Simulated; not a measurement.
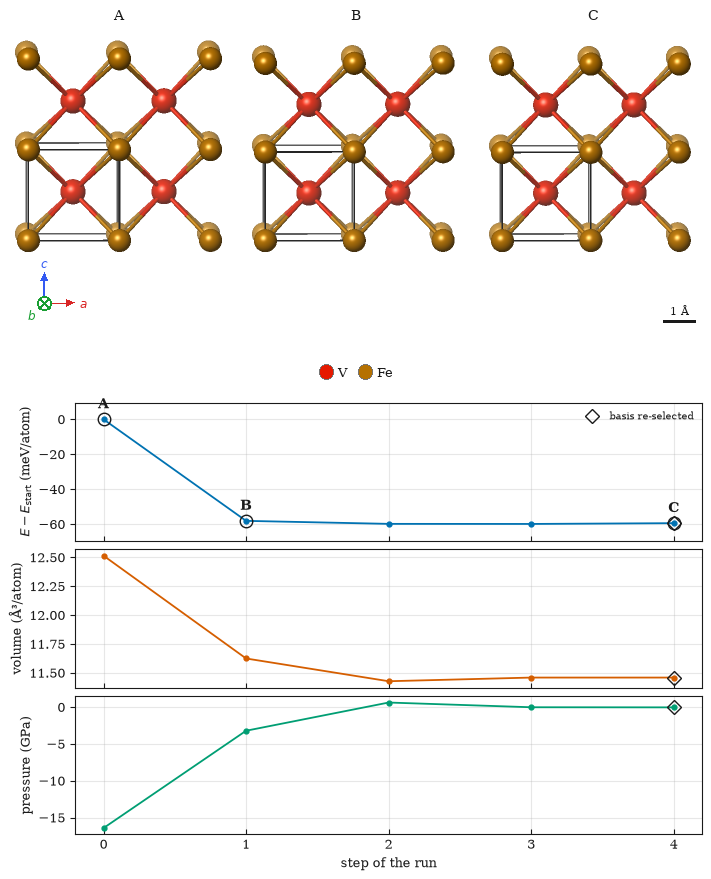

Frames of a relaxation of solid VFe (a generated structure, set up in Pm-3m) (coarse preliminary run), marked on the history of the run. A ball-and-stick model of the cell of the calculation, repeated 2 × 1 × 2 with one cell outlined, seen from a free direction.

Case: Ru → Fe, Ta → V on all its sites, cell and atoms relaxed.

Theory: DFT PBEsol, scalar-relativistic, plane waves, PAW.

Input file:
```yaml
crystal:
  lattice:
    - [2.9251888059, 0.0, 0.0]
    - [0.0, 2.9251888059, 0.0]
    - [0.0, 0.0, 2.9251888059]
  atoms:
    - { symbol: V, position: [0.5, 0.5, 0.5], spin: -0.46 }
    - { symbol: Fe, position: [0.0, 0.0, 0.0], spin: 1.49 }
basis:
  ecutwfc: 420
kpoints:
  mp_grid: { grid: [6, 6, 6] }
hamiltonian:
  xc: pbesol
scf:
  occupations: { method: gaussian, width: 0.1 }
output:
  forces: true
  stress: true
  eigenvalues: true
  populations: true
magnetization:
  spin_polarized: true
relax:
  adjacent_minimum: "off"
  f_tol: 0.05
  max_steps: 60
  cell: { stress_tol: 0.5 }
```

Launched with:
```bash
dft run input.yaml --threads 1 --pin off --max-ram 2560MiB --backend cpu --events-out ev --progress --plain --runs-dir out
```

Question: Describe the path.

Answer: No atom moves by more than 0.005 Å relative to the cell. Cell: a = b = c 2.925 → 2.841 Å (−2.9 %). Volume −8.4 %. Among the contacts that change: V1–V1 2.925 → 2.841 Å, V1–Fe2 2.533 → 2.460 Å. The space group stays Pm-3m (No. 221). Over 3 accepted moves (4 points after the start) the energy falls by 59.4 meV per atom. All forces vanish by symmetry, so only the cell relaxes. The pressure goes from −16.41 to −0.03 GPa. At 1 point the geometry stayed and the basis and grid were re-selected for the new cell (energy shift of 0.4 meV per atom at most each time). From step 0 to 1: volume −7.1 %, energy −58.1 meV per atom. From step 1 to 4: volume −1.4 %, energy −1.3 meV per atom.

A run of the PBEsol cell relaxation behind this (2 atoms in its input) took 10 s (wall time) on one thread of Arm Neoverse V1, with a peak memory of 0.31 GiB. The host was shared, and the program was a development build.
